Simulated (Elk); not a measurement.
## ZrSe$_{2}$: single-point calculation

ZrSe$_{2}$ (P-3m1, 3 atoms in the cell), computed with DFT, PBEsol, all-electron APW+lo, Dirac cores, scalar-relativistic bands; ground state, no spin polarisation (Elk 11.2.3 (patched build)).

The structure derives from an entry of the Crystallography Open Database.

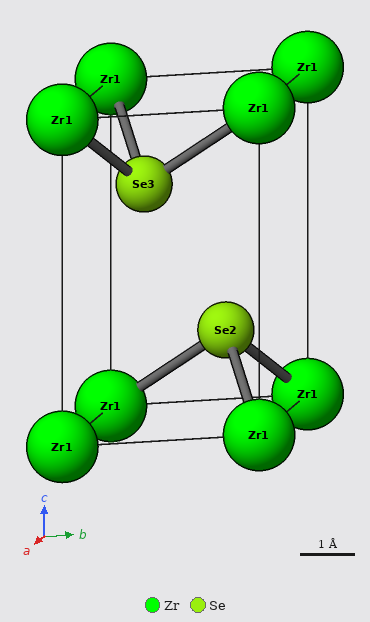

*The structure as given in the input (ball-and-stick view of the cell of the calculation, seen slightly off an axis; atoms are numbered from 1 in the order of the input).*

Near neighbours in the crystal (not all of them lie inside the picture): Zr has 6 Se at 2.68 Å; Se has 3 Zr at 2.68 Å.

### The input (elk.in)
```
tasks
  0

xctype
  22

rgkmax
  7.5

gmaxvr
  14.0

lmaxapw
  9

lmaxo
  7

lmaxi
  2

nrmtscf
  1.5

lradstp
  4

nempty
  5

epspot
  1e-06

epsengy
  0.0001

maxscl
  150

swidth
  0.001

sppath
  './'

avec
  7.17717982135 0.00000000000 0.00000000000
  -3.58858991068 6.21562005281 0.00000000000
  0.00000000000 0.00000000000 11.70118416368

atoms
  2
  'Zr.in'
  1
  0.000000000000 0.000000000000 0.000000000000   0.000 0.000 0.000
  'Se.in'
  2
  0.333333333333 0.666666666667 0.250000000000   0.000 0.000 0.000
  0.666666666667 0.333333333333 0.750000000000   0.000 0.000 0.000

ngridk
  6 6 4
```

Machine: 1 thread of Arm Neoverse V2, 128 GiB of memory available, shared host.

Launched with:
```bash
OMP_NUM_THREADS=1 elk
```

### Standard output
```
┌─────────────────────────────────┐
│ Elk code version 11.2.3 started │
└─────────────────────────────────┘

Info(readinput): the functional depends on the density's gradient
 twice the muffin-tin radial points are taken where nrmtscf is not given

┌──────────────────┐
│ Current task : 0 │
└──────────────────┘

Warning(gndstate): core states of species 2 leak from the muffin-tin :   0.1677760667E-03

┌──────────────────┐
│ Elk code stopped │
└──────────────────┘
```

### INFO.OUT (set-up, first and last loops)
```
┌─────────────────────────┐
│ Elk code version 11.2.3 │
└─────────────────────────┘

All units are atomic (Hartree, Bohr, etc.)

┌─────────────────────────────────────────────────┐
│ Ground-state run starting from atomic densities │
└─────────────────────────────────────────────────┘

Lattice vectors :
   7.177179821       0.000000000       0.000000000
  -3.588589911       6.215620053       0.000000000
   0.000000000       0.000000000       11.70118416

Reciprocal lattice vectors :
  0.8754393040      0.5054351178      -0.000000000
   0.000000000       1.010870236       0.000000000
   0.000000000      -0.000000000      0.5369700382

Unit cell volume      :    521.9971133
Brillouin zone volume :   0.4751946077

Muffin-tin inner radius fraction :   0.1000000000E-01

Nuclei treated as point charges

Species : 1 (Zr)
 parameters loaded from : Zr.in
 name : zirconium
 nuclear charge    :   -40.00000000
 electronic charge :    40.00000000
 atomic mass :    166291.1793
 muffin-tin radius :    2.430000000
 number of radial points in muffin-tin :    897
 inner part over the whole radius :   0.9602232676E-02
 number on inner part of muffin-tin    :    641
 approximate nuclear radius :   0.8202877663E-04
 number of mesh points to nuclear radius :    330
 atomic positions (lattice), magnetic fields (Cartesian) :
  1 :   0.00000000  0.00000000  0.00000000    0.00000000  0.00000000  0.00000000

Species : 2 (Se)
 parameters loaded from : Se.in
 name : selenium
 nuclear charge    :   -34.00000000
 electronic charge :    34.00000000
 atomic mass :    143935.2749
 muffin-tin radius :    2.240000000
 number of radial points in muffin-tin :    749
 inner part over the whole radius :   0.9576226711E-02
 number on inner part of muffin-tin    :    533
 approximate nuclear radius :   0.7785908700E-04
 number of mesh points to nuclear radius :    272
 atomic positions (lattice), magnetic fields (Cartesian) :
  1 :   0.33333333 -0.33333333  0.25000000    0.00000000  0.00000000  0.00000000
  2 :  -0.33333333  0.33333333 -0.25000000    0.00000000  0.00000000  0.00000000

Total number of atoms per unit cell :    3
Total muffin-tin volume :    154.2637394
 ratio of muffin-tin to unit cell volume :   0.2955260393

Spin treatment :
 spin-unpolarised

Number of Bravais lattice symmetries :   24
Number of crystal symmetries         :   12
Crystal has inversion symmetry
Real symmetric eigensolver will be used

k-point grid :      6     6     4
k-point offset :    0.000000000       0.000000000       0.000000000
k-point set is reduced with full crystal symmetry group
Total number of k-points :       24

Muffin-tin radius times maximum |G+k| :    7.500000000
 using average radius
Maximum |G+k| for APW functions       :    3.256150507
Maximum (1/2)|G+k|²                   :    5.301258061
Maximum |G| for potential and density :    14.00000000
Constant for pseudocharge density :    9
 order of it for each species :   16  16
 order of it for pair densities of each species (exact exchange by exxq0 0: 17) :   13  11
Radial integration step length :    4

G-vector grid sizes :     32    32    54
Number of G-vectors :    24137

Maximum angular momentum used for
 APW functions            :    9
 outer part of muffin-tin :    7
 inner part of muffin-tin :    2

Total nuclear charge    :   -108.0000000
Total core charge       :    64.00000000
Total valence charge    :    44.00000000
Total excess charge     :    0.000000000
Total electronic charge :    108.0000000

Effective Wigner radius, rₛ :    1.048862549

Number of empty states         :     15
Total number of valence states :     38
Total number of core states    :     64

Third-order local-orbitals added for an l without core states : T
Total number of local-orbitals :     53

Exchange-correlation functional :     22     0     0
 PBEsol, Phys. Rev. Lett. 100, 136406 (2008)
 gradient requirement :    1
 generalised gradient approximation (GGA)

Smearing type :    3
 Fermi-Dirac
Smearing width :   0.1000000000E-02
Effective electronic temperature (K) :    315.7750248

Mixing type :    3
 Broyden mixing, J. Phys. A: Math. Gen. 17, L317 (1984)

Kohn-Sham potential initialised from atomic data

┌──────────────────────────────┐
│ Self-consistent loop started │
└──────────────────────────────┘

┌─────────────────┐
│ Loop number : 1 │
└─────────────────┘

Energies :
 Fermi                       :     0.89619764849306E-01
 sum of occupied eigenvalues :     -4956.4321415313
 electron kinetic            :      8687.5590635331
 core electron kinetic       :      8203.4857070695
 Coulomb                     :     -16857.897601319
 Coulomb potential           :     -13261.546334312
 nuclear-nuclear             :     -918.90418798070
 electron-nuclear            :     -18633.165374747
 Hartree                     :      2694.1719614087
 Madelung                    :     -10227.124434163
 xc potential                :     -382.44487075278
 exchange                    :     -278.84266771105
 correlation                 :     -6.1312738161252
 electron entropic           :    -0.81903315913434E-10
 total energy                :     -8455.3124793135

Charges :
 core                        :    64.00000000
 valence                     :    44.00000000
 interstitial                :    6.402347860
 muffin-tins (core leakage)
  species : 1 (Zr)
   atom 1                    :    37.21820799     (  0.8845942201E-05)
  species : 2 (Se)
   atom 1                    :    32.18972208     (  0.1697232480E-03)
   atom 2                    :    32.18972208     (  0.1697232480E-03)
 total in muffin-tins        :    101.5976521
 total calculated charge     :    108.0000166
 total charge                :    108.0000000
 error                       :   0.1663912656E-04

[... loops left out ...]

┌──────────────────┐
│ Loop number : 15 │
└──────────────────┘

Energies :
 Fermi                       :     0.19901721025110
 sum of occupied eigenvalues :     -4945.8274712551
 electron kinetic            :      8689.3709505277
 core electron kinetic       :      8203.5273035006
 Coulomb                     :     -16858.847958794
 Coulomb potential           :     -13261.052261079
 nuclear-nuclear             :     -918.90418798070
 electron-nuclear            :     -18635.608504721
 Hartree                     :      2695.6647339076
 Madelung                    :     -10228.321828254
 xc potential                :     -374.14616070372
 exchange                    :     -278.89533933524
 correlation                 :     -6.1332021551825
 electron entropic           :    -0.12391578484319E-05
 total energy                :     -8454.5055509958

Charges :
 core                        :    64.00000000
 valence                     :    44.00000000
 interstitial                :    6.418387170
 muffin-tins (core leakage)
  species : 1 (Zr)
   atom 1                    :    37.43626564     (  0.8398186413E-05)
  species : 2 (Se)
   atom 1                    :    32.07267360     (  0.1677760667E-03)
   atom 2                    :    32.07267360     (  0.1677760667E-03)
 total in muffin-tins        :    101.5816128
 total calculated charge     :    107.9999564
 total charge                :    108.0000000
 error                       :   0.4357034769E-04

┌──────────────────────────────┐
│ Self-consistent loop stopped │
└──────────────────────────────┘

Warning : core states of species 2 leak from the muffin-tin :   0.1677760667E-03

Wrote STATE.OUT
```

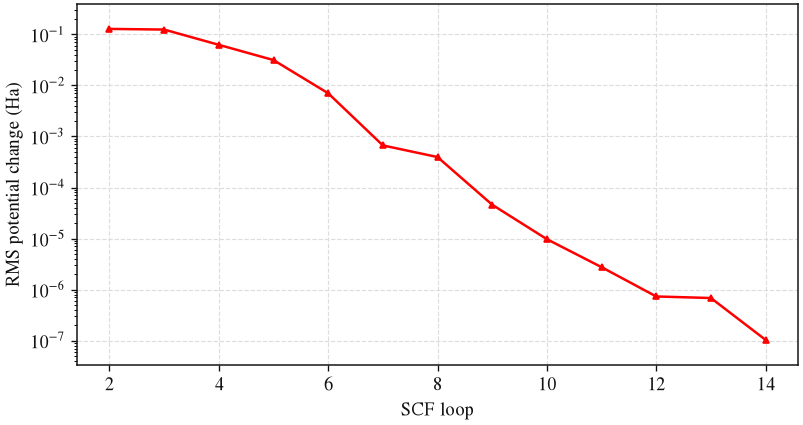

*Convergence of the self-consistent field: RMS potential change against the SCF loop.*

The residual falls at every step.

### Key numbers

```json
{"quantity": "outcome", "value": "converged"}
{"quantity": "space group (tolerance 0.01 Å)", "value": "P-3m1 (164)"}
{"quantity": "total energy", "value": "−8454.505551 hartree"}
{"quantity": "Fermi energy", "value": "0.199017 hartree"}
{"quantity": "gap on the k-point mesh", "value": "0.31 eV"}
{"quantity": "wall time", "value": "25 s"}
{"quantity": "peak memory", "value": "0.09 GiB"}
```

### Notes

The program warns: core states of species 2 leak from the muffin-tin.
